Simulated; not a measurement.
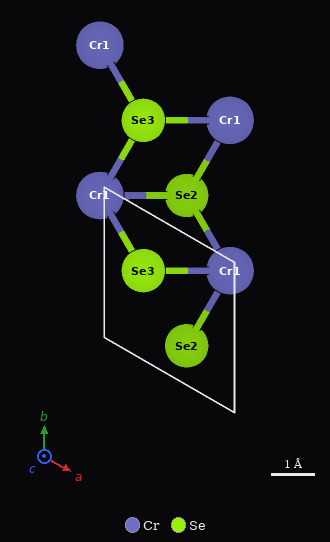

Fig. 1: The structure (ball-and-stick view of the cell of the calculation, repeated 1 × 2 × 1, along the c axis; atoms are numbered from 1 in the order of the input). Near neighbours in the crystal (not all of them lie inside the picture): Cr has 6 Se at 2.49 Å; Se has 3 Cr at 2.49 Å.

**Mending a single-point calculation on CrSe$_{2}$**

System: CrSe$_{2}$ (P-3m1, 3 atoms in the cell).
Method of the first run: DFT PBE, scalar-relativistic, plane waves, PAW.

The structure derives from a Materials Project entry. Text and figures count atoms from 1; the logs count them from 0 in places.

Input file, the first run:
```yaml
crystal:
  lattice:
    - [3.5280658036, 0.0, 0.0]
    - [-1.7640329018, 3.0553946121, 0.0]
    - [0.0, 0.0, 5.7730268628]
  atoms:
    - { symbol: Cr, position: [0.966, 0.928, 0.415], spin: 2.66 }
    - { symbol: Se, position: [1.6326666667, 1.2613333333, 1.16785101], spin: -0.19 }
    - { symbol: Se, position: [1.2993333333, 1.5946666667, 0.66214899], spin: -0.19 }
basis:
  ecutwfc: 420
kpoints:
  mp_grid: { grid: [6, 6, 4] }
hamiltonian:
  xc: pbe
scf:
  occupations: { method: gaussian, width: 0.1 }
  lower_state_search: "off"
  n_extra_bands: 0
  max_iter: 87
output:
  forces: true
  stress: true
  eigenvalues: true
  populations: true
magnetization:
  spin_polarized: true
```

Launched with:
```bash
dft run input.yaml --threads 1 --pin off --max-ram 1331MiB --backend cpu --events-out ev --progress --plain --runs-dir out
```

Hardware: 1 CPU thread, shared host.

Output (the first run):
```
Error: inconsistent input (scf.n_extra_bands): n_bands = 23 cannot host the net starting moment |Σ_I m_I| = 2.2800 μB: with N_el = 46 the majority spin channel must hold (N_el + |M|)/2 = 24.1400 electrons at no more than one per band — at least 25 bands (23 bands cap the reachable moment at 2·n_bands − N_el = 0.0000 μB); raise scf.n_extra_bands until at least 25 bands are solved (omitted, it auto-derives to 30)
```

Q: Diagnose this run and give a change of the input that cures it.

A: The program refused the input: “inconsistent input (scf.n_extra_bands): n_bands = 23 cannot host the net starting moment |Σ_I m_I| = 2.2800 μB: with N_el = 46 the majority spin channel must hold (N_el + |M|)/2 = 24.1400 electrons at no more than one per band — at least 25 bands (23 bands cap the reachable moment at 2·n_bands − N_el = 0.0000 μB) …”

A run of the same system that converges differs from this input as follows (lines with − go, lines with + come):
```diff
-  n_extra_bands: 0
```

Output, shortened to warnings, some set-up lines, iterations and results (the second run):
```
Basis set: ecut = 420 eV, 1213 PW (Γ), exchange–correlation on 48×48×80 points (8 copies of the dense FFT grid, shifted against one another)
Symmetry: 12 space group operations
k-points: 24 of 144
Initial density: superposition of atomic densities (chi_scale 0.1, normalization cell, long waves kept (reshape's long-wave potential 0.06 eV rms))
[...]
SCF iter   1: F=—  HF=-14317.506911 eV  |F-HF|=—  |Δ(HF+E_count)|=         —  Δρ=3.57e-2 (↑3.57e-2 ↓3.21e-2)  dr2=1.99e0  dr2_m=3.59e-1  M=2.208 μB ∫|m|=2.888 μB  β_m=0.30  …
SCF iter   2: F=—  HF=-14317.458415 eV  |F-HF|=—  |Δ(HF+E_count)|=   4.85e-2  Δρ=2.47e-2 (↑2.04e-2 ↓2.47e-2)  dr2=1.46e0  dr2_m=1.58e-1  M=2.212 μB ∫|m|=2.979 μB  β_m=1.00  …
SCF iter   3: F=—  HF=-14317.389533 eV  |F-HF|=—  |Δ(HF+E_count)|=   6.89e-2  Δρ=1.03e-2 (↑9.81e-3 ↓1.03e-2)  dr2=5.29e-1  dr2_m=3.15e-3  M=2.208 μB ∫|m|=3.100 μB  β_m=1.00  …
SCF iter   4: F=—  HF=-14317.260258 eV  |F-HF|=—  |Δ(HF+E_count)|=   1.29e-1  Δρ=4.43e-3 (↑4.43e-3 ↓3.71e-3)  dr2=5.60e-2  dr2_m=3.25e-3  M=2.208 μB ∫|m|=3.183 μB  β_m=1.00  …
SCF iter   5: F=—  HF=-14317.265992 eV  |F-HF|=—  |Δ(HF+E_count)|=   5.73e-3  Δρ=1.54e-3 (↑1.54e-3 ↓1.34e-3)  dr2=8.91e-3  dr2_m=7.47e-5  M=2.208 μB ∫|m|=3.196 μB  β_m=1.00  …
[... 6 lines ...]
SCF iter  12: F=—  HF=-14317.278941 eV  |F-HF|=—  |Δ(HF+E_count)|=   2.27e-6  Δρ=4.30e-5 (↑4.30e-5 ↓1.96e-5)  dr2=3.23e-6  dr2_m=4.17e-7  M=2.208 μB ∫|m|=3.170 μB  β_m=0.92  …
SCF iter  13: F=—  HF=-14317.278941 eV  |F-HF|=—  |Δ(HF+E_count)|=   1.05e-7  Δρ=1.21e-5 (↑6.18e-6 ↓1.21e-5)  dr2=1.45e-7  dr2_m=3.04e-8  M=2.208 μB ∫|m|=3.171 μB  β_m=0.96  …
SCF iter  14: F=—  HF=-14317.278941 eV  |F-HF|=—  |Δ(HF+E_count)|=   2.67e-8  Δρ=1.10e-5 (↑1.10e-5 ↓3.68e-6)  dr2=1.69e-7  dr2_m=8.10e-9  M=2.208 μB ∫|m|=3.171 μB  β_m=0.98  …
SCF iter  15: F=-14317.278941 eV  HF=-14317.278941 eV  |F-HF|=2.62e-9  |Δ(HF+E_count)|=   1.19e-8  Δρ=1.62e-6 (↑1.62e-6 ↓4.23e-7)  dr2=2.56e-9  dr2_m=2.61e-10  M=2.208 μB …
SCF 1 converged in 15 iterations: F = -14317.278941 eV  dr2 = 2.56e-9
SCF converged after 15 iterations
Magnetization: 2.2084 μB (24.1042 up, 21.8958 down)
Absolute magnetization: 3.1483 μB (∫|ρ↑−ρ↓|, with the PAW one-centre terms)
Spin contamination: 0.2426 ħ² per cell (⟨S²⟩ above its minimum at these occupations)
Per-site moments (μB) at R_I (Å): [(2.41679106148395, 1.025859768643808), (-0.16940013543565435, 1.025859768643808), (-0.16940013543565413, 1.025859768643808)]
Free energy (F): -14317.278941 eV
Harris-Foulkes:  -14317.278941 eV  (|F-HF|=2.62e-9)
Internal energy: -14317.271175 eV  (E = F + TS)
E sigma→0 (E₀):  -14317.275058 eV
Entropy (-TS):   -0.007766 eV (-2.589 meV/atom)
Fermi energy:    9.682484 eV
--- Per-component energies (eV) ---
  E_band       = -983.776481
  E_kinetic    = 577.859909
  E_local      = -6639.828891  (includes V_loc(G=0)·N_el)
  E_nonlocal   = -1109.464708
  E_hartree    = 3182.542175
  E_xc         = -347.008254
  E_vxc        = -373.034714  (∫ρ·V_xc dr)
  E_paw        = -5019.752979  (= ΣΔE_a)
  E_vpaw       = 195.611473  (= ΣTr[D̂ρ^β])
  E_aug_tail   = -0.000836  (compensation charges beyond the density's cutoff)
  E_ewald      = -4961.617592
  E_smearing   = -0.007766  (= −TS)
  E_closure    = 0.000000  (closes the sum)
  Σ components = -14317.278941   (vs F -14317.278941, Δ=0.00e0)
--- Forces (eV/Å), atoms counted from 1 ---
  atom   1  Cr     0.00000000     0.00000000     0.00000000
  atom   2  Se    -0.00000000     0.00000000    -0.08061586
  atom   3  Se     0.00000000    -0.00000000     0.08061586
  max |Σ_I F_I| component: 5.78e-19 eV/Å
--- Stress (GPa, compression-positive) ---
        0.079554       0.000000      -0.000000
        0.000000       0.079554       0.000000
       -0.000000      -0.000000       0.767935
  P = ⅓ Tr σ = 0.3090 GPa (3.090 kbar)
--- Löwdin populations: 3 sites ---
  site symbol       q [e]    m [muB]
     0     Cr     13.4293     2.7174
     1     Se     16.2074    -0.2647
     2     Se     16.2074    -0.2647
  spilling = 0.003387 (of n_electrons = 46.000000)
```

The two runs side by side:

| quantity | the first run | the second run |
| --- | --- | --- |
| outcome | refused | converged |
| free energy per atom (eV) | – | −4772.4263 |
| gap on the mesh (eV) | – | 0.00 |
| net moment of the cell (μB) | – | 2.21 |
| absolute moment of the cell (μB) | – | 3.15 |
| pressure (GPa) | – | 0.31 |
| volume per atom (Å³) | – | 20.74 |
| largest force (eV/Å) | – | 0.081 |
| SCF iterations | – | 15 |
| irreducible k-points | – | 24 |
| plane waves at Γ | – | 1213 |
